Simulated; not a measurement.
```
Mg Cd Te
1.0
     4.52718    0.00000    0.00000
     0.00000    4.52718    0.00000
     0.00000    0.00000    6.35856
Mg Cd Te
1 1 2
Cartesian
  2.2636 2.2636 3.1793
  0.0000 0.0000 0.0000
  0.0000 2.2636 1.6093
  2.2636 0.0000 4.7493
```

Space group P-4m2; a cell that goes back to a database of computed crystals (as listed there, or changed since), not necessarily the ambient phase.

The calculation used DFT LDA, scalar-relativistic, plane waves, PAW.

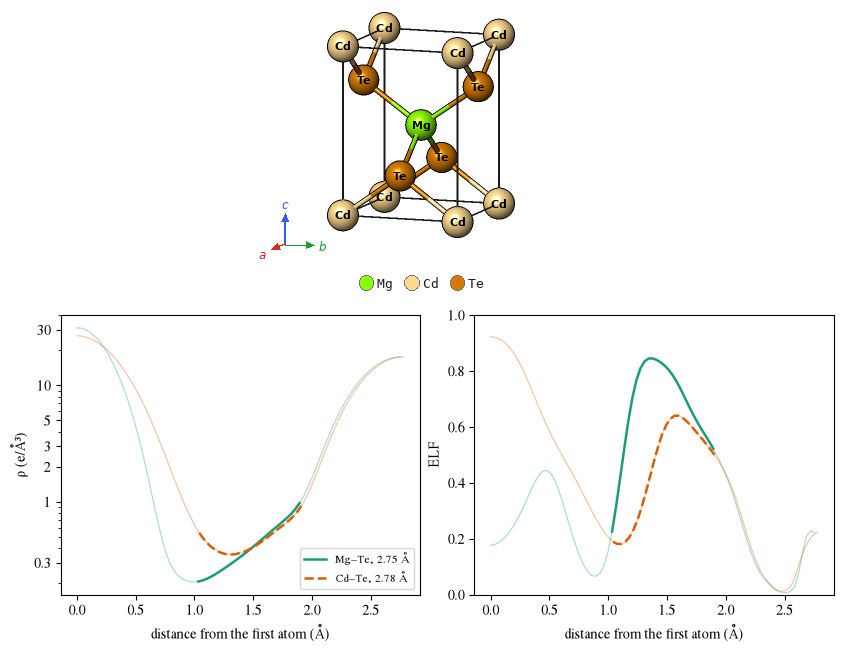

MgCdTe$_{2}$. Valence charge density (pseudo) and ELF along straight lines between neighbouring atoms. Thin, pale parts lie inside the atomic spheres. The structure is drawn too.

The density is the valence pseudo-density of a PAW calculation; it isn't the true density close to the nuclei.

What can be read from the curves?

Answer. Mg–Te (2.75 Å): the density is about 0.33 e/Å³ at the midpoint; the ELF peaks at about 0.85 in the valence shell of Te, 1.4 Å from its nucleus, and is about 0.85 at the midpoint.
Cd–Te (2.78 Å): the density is about 0.36 e/Å³ at the midpoint; the ELF is about 0.50 at the midpoint and 0.20 at its lowest between the atoms.

The LDA single point behind this (4 atoms in its input) took 14 s of wall time on one thread of AMD EPYC 9R45 (Zen 5), with a peak memory of 0.61 GiB. Launch command: `dft run input.yaml --threads 1 --pin off --max-ram 2048MiB --backend cpu --events-out ev --progress --plain --runs-dir out`. The host was shared with other jobs. The program was a development build.
